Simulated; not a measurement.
**Geometry relaxation, with input and output: C (part 3 of 3)**

C (slab, 22 atoms in the cell); DFT PBE+D3(BJ), scalar-relativistic, plane waves, PAW, no spin polarisation; cutoff 420 eV, 14×5×1 k-mesh, Gaussian smearing of 0.1 eV. The structure derives from an entry of the Crystallography Open Database. It belongs to a series of runs on one base structure; here: (1 0 0) slab, atoms relaxed.

Geometry of the input (Å; fractional positions):
```
2.4650  0.0000  0.0000
0.0000  6.7384  0.0000
0.0000  0.0000  25.6737
C  0.5000  0.9975  0.2921
C  0.5000  0.4975  0.2921
C  0.0000  0.9975  0.3198
C  0.5000  0.4975  0.3476
C  0.0000  0.9975  0.3753
C  0.0000  0.4975  0.3753
C  0.5000  0.9975  0.4030
C  0.0000  0.4975  0.4307
C  0.5000  0.9975  0.4584
C  0.5000  0.4975  0.4584
C  0.0000  0.9975  0.4861
C  0.5000  0.4975  0.5139
C  0.0000  0.9975  0.5416
C  0.0000  0.4975  0.5416
C  0.5000  0.9975  0.5693
C  0.0000  0.4975  0.5970
C  0.5000  0.9975  0.6247
C  0.5000  0.4975  0.6247
C  0.0000  0.9975  0.6524
C  0.5000  0.4975  0.6802
C  0.0000  0.9975  0.7079
C  0.0000  0.4975  0.7079
```

## Output, continued
```
  k-point 0: bands = ["-20.2405", "-19.9687", "-19.6011", "-19.3640", "-18.6407", "-18.4369", "-17.3952", "-17.2271", "-15.9080", "-15.8090", "-13.6572", "-13.5434", "-11.6000", "-11.4597", "-9.3520", "-9.2287", "-9.0349", "-8.3026", "-7.2685", "-7.1281", "-7.1119", "-7.1001", "-7.0757", "-6.9937", "-6.5870", "-6.5766", "-6.3987", "-6.0515", "-5.8182", "-5.8126", "-5.2746", "-5.0409", "-4.9598", "-4.9385", "-4.9221", "-4.7951", "-4.1399", "-4.1199", "-3.7985", "-3.7834", "-3.0077", "-2.9754", "-0.6647", "-0.3934", "-0.3852", "-0.3128", "1.7671", "2.9428", "3.7452", "3.8733", "3.8735", "3.9969", "4.5354", "5.1821", "5.6482", "5.9611", "6.0570", "6.1957", "6.5348", "6.8238", "6.9848", "7.0156", "7.0308", "7.1982", "7.3218", "7.4787"]
  k-point 1: bands = ["-20.2153", "-19.9947", "-19.5805", "-19.3875", "-18.6229", "-18.4574", "-17.3806", "-17.2442", "-15.8993", "-15.8189", "-13.6483", "-13.5561", "-11.5876", "-11.4739", "-9.3413", "-9.2415", "-8.8807", "-8.1558", "-7.3449", "-7.1608", "-7.1082", "-7.0920", "-7.0790", "-6.9968", "-6.5861", "-6.5846", "-6.5776", "-6.0161", "-5.8177", "-5.8132", "-5.3826", "-5.0422", "-4.9662", "-4.9370", "-4.9236", "-4.8118", "-4.1380", "-4.1219", "-3.8652", "-3.7908", "-2.9858", "-2.9648", "-0.7632", "-0.5268", "-0.3543", "-0.2954", "1.8475", "2.8010", "3.8732", "3.8734", "4.0855", "4.2172", "4.9785", "5.0519", "6.0078", "6.1522", "6.1798", "6.2783", "6.5738", "6.8146", "7.0255", "7.0488", "7.1033", "7.2789", "7.3894", "7.4793"]
  k-point 2: bands = ["-20.1483", "-20.0637", "-19.5233", "-19.4490", "-18.5741", "-18.5105", "-17.3405", "-17.2882", "-15.8755", "-15.8447", "-13.6229", "-13.5876", "-11.5539", "-11.5105", "-9.3122", "-9.2740", "-8.4576", "-7.9100", "-7.7090", "-7.2251", "-7.0992", "-7.0880", "-7.0690", "-7.0322", "-6.6397", "-6.5838", "-6.5806", "-6.2142", "-5.8166", "-5.8148", "-5.3345", "-5.0800", "-4.9789", "-4.9428", "-4.9331", "-4.9279", "-4.1330", "-4.1269", "-3.9032", "-3.8359", "-2.9499", "-2.9464", "-0.8579", "-0.7527", "-0.3239", "-0.3044", "2.0947", "2.4600", "3.8729", "3.8729", "4.3491", "4.7141", "5.4825", "6.1425", "6.3390", "6.4723", "6.5523", "6.6625", "6.7571", "6.8858", "7.0011", "7.0684", "7.0963", "7.2231", "7.2279", "7.3237"]
  k-point 23: bands = ["-15.8752", "-15.8752", "-15.8134", "-15.8134", "-15.3673", "-15.3673", "-15.3049", "-15.3049", "-14.5486", "-14.5486", "-14.0618", "-14.0618", "-13.2599", "-13.2599", "-12.9209", "-12.9209", "-12.0634", "-12.0633", "-11.7709", "-11.7709", "-10.1132", "-10.1132", "-9.1113", "-9.1113", "-8.4875", "-8.4875", "-7.8484", "-7.8484", "-7.4705", "-7.4705", "-3.6134", "-3.6134", "-3.3171", "-3.3171", "-3.2276", "-3.2276", "-2.9651", "-2.9651", "-2.3760", "-2.3760", "-1.8924", "-1.8924", "-1.5769", "-1.5769", "-1.1666", "-1.1666", "-0.1686", "-0.1686", "1.1398", "1.1398", "1.2745", "1.2745", "1.7252", "1.7253", "1.8387", "1.8387", "3.4885", "3.4885", "7.2239", "7.2239", "7.6513", "7.6513", "8.9132", "8.9132", "9.7361", "9.7361"]
--- Relaxed structure (6 steps of the walk, 5 accepted, 0 SCFs on fresh bases) ---
  F+E_penalty+E_count = -5507.85558916 eV   max|allowed force component| = 9.318e-3 eV/Å
  atoms:
    - { symbol: C, position: [0.5, 0.9974999984181819, 0.2931189753254848] }
    - { symbol: C, position: [0.5, 0.4974999984181818, 0.29436220469838975] }
    - { symbol: C, position: [0.0, 0.9974999984181819, 0.3171077424843875] }
    - { symbol: C, position: [0.5, 0.4974999984181818, 0.34835458255549545] }
    - { symbol: C, position: [0.0, 0.9974999984181819, 0.3742016683576742] }
    - { symbol: C, position: [0.0, 0.4974999984181818, 0.37687909774386313] }
    - { symbol: C, position: [0.5, 0.9974999984181819, 0.4015017129584302] }
    - { symbol: C, position: [0.0, 0.4974999984181818, 0.4319288387199186] }
    - { symbol: C, position: [0.5, 0.9974999984181819, 0.4571425095903182] }
    - { symbol: C, position: [0.5, 0.4974999984181818, 0.4598094068543175] }
    - { symbol: C, position: [0.0, 0.9974999984181819, 0.4848410196485686] }
    - { symbol: C, position: [0.5, 0.4974999984181818, 0.5151588873739456] }
    - { symbol: C, position: [0.0, 0.9974999984181819, 0.5401905410657414] }
    - { symbol: C, position: [0.0, 0.4974999984181818, 0.5428574024925272] }
    - { symbol: C, position: [0.5, 0.9974999984181819, 0.5680711022542286] }
    - { symbol: C, position: [0.0, 0.4974999984181818, 0.5984982767532131] }
    - { symbol: C, position: [0.5, 0.9974999984181819, 0.6231208717552894] }
    - { symbol: C, position: [0.5, 0.4974999984181818, 0.6257983509047652] }
    - { symbol: C, position: [0.0, 0.9974999984181819, 0.6516454193903058] }
    - { symbol: C, position: [0.5, 0.4974999984181818, 0.6828923918492154] }
    - { symbol: C, position: [0.0, 0.9974999984181819, 0.705637837150646] }
    - { symbol: C, position: [0.0, 0.4974999984181818, 0.7068811600732742] }
```

## Trajectory as extended XYZ (Å, eV, eV/Å), 5 of the 6 frames kept, from step=1 to step=6
```
22
Lattice="2.4650 0.0000 0.0000 0.0000 6.7384 0.0000 0.0000 0.0000 25.6737" Properties=species:S:1:pos:R:3:forces:R:3 step=1 energy=-5507.57879
C     1.2325    6.7216    7.5000    0.0000   0.0000   2.0090
C     1.2325    3.3524    7.5000    0.0000   0.0000   1.1108
C     0.0000    6.7216    8.2116    0.0000   0.0000  -2.6928
C     1.2325    3.3524    8.9232    0.0000   0.0000  -1.5698
C     0.0000    6.7216    9.6347    0.0000   0.0000   0.7802
C     0.0000    3.3524    9.6347    0.0000   0.0000   0.6482
C     1.2325    6.7216   10.3463    0.0000   0.0000  -0.1369
C     0.0000    3.3524   11.0579    0.0000   0.0000  -0.2854
C     1.2325    6.7216   11.7695    0.0000   0.0000   0.0242
C     1.2325    3.3524   11.7695    0.0000   0.0000   0.1548
C     0.0000    6.7216   12.4810    0.0000   0.0000   0.0824
C     1.2325    3.3524   13.1926    0.0000   0.0000  -0.0824
C     0.0000    6.7216   13.9042    0.0000   0.0000  -0.1548
C     0.0000    3.3524   13.9042    0.0000   0.0000  -0.0242
C     1.2325    6.7216   14.6158    0.0000   0.0000   0.2854
C     0.0000    3.3524   15.3274    0.0000   0.0000   0.1368
C     1.2325    6.7216   16.0389    0.0000   0.0000  -0.6480
C     1.2325    3.3524   16.0389    0.0000   0.0000  -0.7805
C     0.0000    6.7216   16.7505    0.0000   0.0000   1.5698
C     1.2325    3.3524   17.4621    0.0000   0.0000   2.6929
C     0.0000    6.7216   18.1737    0.0000   0.0000  -1.1108
C     0.0000    3.3524   18.1737    0.0000   0.0000  -2.0086
22
Lattice="2.4650 0.0000 0.0000 0.0000 6.7384 0.0000 0.0000 0.0000 25.6737" Properties=species:S:1:pos:R:3:forces:R:3 step=2 energy=-5507.74722
C     1.2325    6.7216    7.5304    0.0000   0.0000   1.2648
C     1.2325    3.3524    7.5071    0.0000   0.0000   0.5433
C     0.0000    6.7216    8.2070    0.0000   0.0000  -1.7742
C     1.2325    3.3524    8.9114    0.0000   0.0000  -0.8521
C     0.0000    6.7216    9.6424    0.0000   0.0000   0.6283
C     0.0000    3.3524    9.6306    0.0000   0.0000   0.4497
C     1.2325    6.7216   10.3522    0.0000   0.0000  -0.1930
C     0.0000    3.3524   11.0504    0.0000   0.0000  -0.1909
C     1.2325    6.7216   11.7762    0.0000   0.0000   0.0630
C     1.2325    3.3524   11.7635    0.0000   0.0000   0.0879
C     0.0000    6.7216   12.4881    0.0000   0.0000   0.0227
C     1.2325    3.3524   13.1856    0.0000   0.0000  -0.0227
C     0.0000    6.7216   13.9102    0.0000   0.0000  -0.0878
C     0.0000    3.3524   13.8975    0.0000   0.0000  -0.0630
C     1.2325    6.7216   14.6233    0.0000   0.0000   0.1908
C     0.0000    3.3524   15.3214    0.0000   0.0000   0.1929
C     1.2325    6.7216   16.0431    0.0000   0.0000  -0.4496
C     1.2325    3.3524   16.0313    0.0000   0.0000  -0.6289
C     0.0000    6.7216   16.7623    0.0000   0.0000   0.8521
C     1.2325    3.3524   17.4667    0.0000   0.0000   1.7747
C     0.0000    6.7216   18.1666    0.0000   0.0000  -0.5433
C     0.0000    3.3524   18.1433    0.0000   0.0000  -1.2642
22
Lattice="2.4650 0.0000 0.0000 0.0000 6.7384 0.0000 0.0000 0.0000 25.6737" Properties=species:S:1:pos:R:3:forces:R:3 step=3 energy=-5507.85179
C     1.2325    6.7216    7.4980    0.0000   0.0000   0.0121
C     1.2325    3.3524    7.5694    0.0000   0.0000   0.2352
C     0.0000    6.7216    8.1124    0.0000   0.0000   0.1773
C     1.2325    3.3524    8.9612    0.0000   0.0000  -0.1299
C     0.0000    6.7216    9.5842    0.0000   0.0000  -0.0724
C     0.0000    3.3524    9.6958    0.0000   0.0000  -0.1930
C     1.2325    6.7216   10.2863    0.0000   0.0000  -0.0014
C     0.0000    3.3524   11.1067    0.0000   0.0000   0.0866
C     1.2325    6.7216   11.7176    0.0000   0.0000  -0.0634
C     1.2325    3.3524   11.8227    0.0000   0.0000   0.0245
C     0.0000    6.7216   12.4291    0.0000   0.0000  -0.0083
C     1.2325    3.3524   13.2446    0.0000   0.0000   0.0086
C     0.0000    6.7216   13.8510    0.0000   0.0000  -0.0246
C     0.0000    3.3524   13.9561    0.0000   0.0000   0.0635
C     1.2325    6.7216   14.5670    0.0000   0.0000  -0.0866
C     0.0000    3.3524   15.3873    0.0000   0.0000   0.0025
C     1.2325    6.7216   15.9779    0.0000   0.0000   0.1931
C     1.2325    3.3524   16.0894    0.0000   0.0000   0.0745
C     0.0000    6.7216   16.7125    0.0000   0.0000   0.1300
C     1.2325    3.3524   17.5614    0.0000   0.0000  -0.1795
C     0.0000    6.7216   18.1042    0.0000   0.0000  -0.2349
C     0.0000    3.3524   18.1758    0.0000   0.0000  -0.0139
22
Lattice="2.4650 0.0000 0.0000 0.0000 6.7384 0.0000 0.0000 0.0000 25.6737" Properties=species:S:1:pos:R:3:forces:R:3 step=5 energy=-5507.85555
C     1.2325    6.7216    7.5193    0.0000   0.0000   0.0067
C     1.2325    3.3524    7.5626    0.0000   0.0000  -0.0083
C     0.0000    6.7216    8.1354    0.0000   0.0000   0.0092
C     1.2325    3.3524    8.9486    0.0000   0.0000   0.0081
C     0.0000    6.7216    9.6015    0.0000   0.0000  -0.0069
C     0.0000    3.3524    9.6809    0.0000   0.0000   0.0243
C     1.2325    6.7216   10.3025    0.0000   0.0000  -0.0005
C     0.0000    3.3524   11.0946    0.0000   0.0000  -0.0199
C     1.2325    6.7216   11.7311    0.0000   0.0000  -0.0053
C     1.2325    3.3524   11.8104    0.0000   0.0000  -0.0099
C     0.0000    6.7216   12.4423    0.0000   0.0000  -0.0044
C     1.2325    3.3524   13.2314    0.0000   0.0000   0.0046
C     0.0000    6.7216   13.8633    0.0000   0.0000   0.0098
C     0.0000    3.3524   13.9425    0.0000   0.0000   0.0055
C     1.2325    6.7216   14.5791    0.0000   0.0000   0.0200
C     0.0000    3.3524   15.3712    0.0000   0.0000   0.0004
C     1.2325    6.7216   15.9928    0.0000   0.0000  -0.0242
C     1.2325    3.3524   16.0722    0.0000   0.0000   0.0070
C     0.0000    6.7216   16.7250    0.0000   0.0000  -0.0081
C     1.2325    3.3524   17.5383    0.0000   0.0000  -0.0093
C     0.0000    6.7216   18.1110    0.0000   0.0000   0.0081
C     0.0000    3.3524   18.1544    0.0000   0.0000  -0.0069
22
Lattice="2.4650 0.0000 0.0000 0.0000 6.7384 0.0000 0.0000 0.0000 25.6737" Properties=species:S:1:pos:R:3:forces:R:3 step=6 energy=-5507.85559
C     1.2325    6.7216    7.5254    0.0000   0.0000  -0.0020
C     1.2325    3.3524    7.5574    0.0000   0.0000  -0.0015
C     0.0000    6.7216    8.1413    0.0000   0.0000   0.0045
C     1.2325    3.3524    8.9435    0.0000   0.0000   0.0050
C     0.0000    6.7216    9.6071    0.0000   0.0000  -0.0023
C     0.0000    3.3524    9.6759    0.0000   0.0000   0.0076
C     1.2325    6.7216   10.3080    0.0000   0.0000   0.0009
C     0.0000    3.3524   11.0892    0.0000   0.0000  -0.0093
C     1.2325    6.7216   11.7365    0.0000   0.0000  -0.0018
C     1.2325    3.3524   11.8050    0.0000   0.0000  -0.0032
C     0.0000    6.7216   12.4477    0.0000   0.0000  -0.0019
C     1.2325    3.3524   13.2260    0.0000   0.0000   0.0019
C     0.0000    6.7216   13.8687    0.0000   0.0000   0.0032
C     0.0000    3.3524   13.9371    0.0000   0.0000   0.0019
C     1.2325    6.7216   14.5845    0.0000   0.0000   0.0093
C     0.0000    3.3524   15.3657    0.0000   0.0000  -0.0009
C     1.2325    6.7216   15.9978    0.0000   0.0000  -0.0076
C     1.2325    3.3524   16.0665    0.0000   0.0000   0.0023
C     0.0000    6.7216   16.7301    0.0000   0.0000  -0.0050
C     1.2325    3.3524   17.5324    0.0000   0.0000  -0.0046
C     0.0000    6.7216   18.1163    0.0000   0.0000   0.0015
C     0.0000    3.3524   18.1482    0.0000   0.0000   0.0020
```

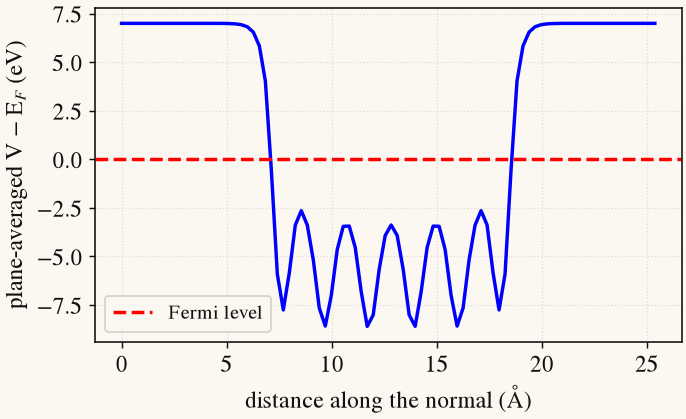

Fig. 1: Plane average of the electrostatic potential energy of an electron across the cell, from the Fermi level. The vacuum level lies 7.00 eV above the Fermi level.

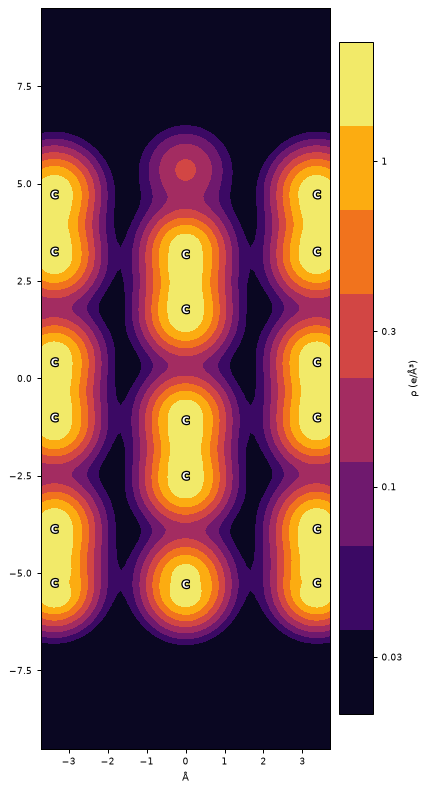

Fig. 2: Valence pseudo-density on the (100) plane of the calculation cell, a cut from vacuum to vacuum. C–C (1.39 Å): ρ at the midpoint is about 2.2 e/Å³. C–C (1.43 Å): ρ at the midpoint is about 2 e/Å³. C–C (1.47 Å): ρ at the midpoint is about 1.8 e/Å³. The density dies away to nearly zero in the vacuum. The plotted fields are those of the smooth pseudo-waves, so they aren't physical inside the PAW spheres.

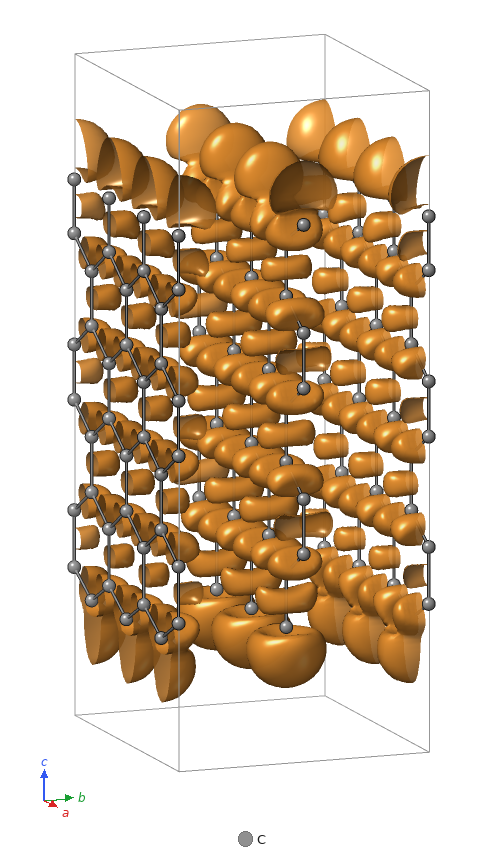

Fig. 3: Isosurface of the electron localisation function at 0.75 (orange), seen slightly off an axis. Core shells and regions of very low density are left out. Sticks mark near contacts. Values along some short contacts: C–C (1.38 Å): the ELF peaks at about 0.90 between the atoms (localised, shared-pair bonding).

## Results in brief

```tsv
quantity	value
outcome	converged
electrons treated	88
free energy	−5507.8556 eV
work function, top face	7.00 eV
work function, bottom face	7.00 eV
Fermi energy	−0.667 eV
gap on the k-point mesh	none (metallic)
final volume	426.44 Å³
work function (upper face)	7.00 eV
largest force (length of the vector) at the end	0.009 eV/Å
wall time	2.4 min (CPU time 4.7 min)
peak memory	1 GiB
```

## Notes

Notes on the run: the exchange-correlation potential is rough where the density is thin.

Hardware used: 2 threads of Intel Xeon 6975P-C (Granite Rapids). The host was shared with other jobs. The program was a development build.
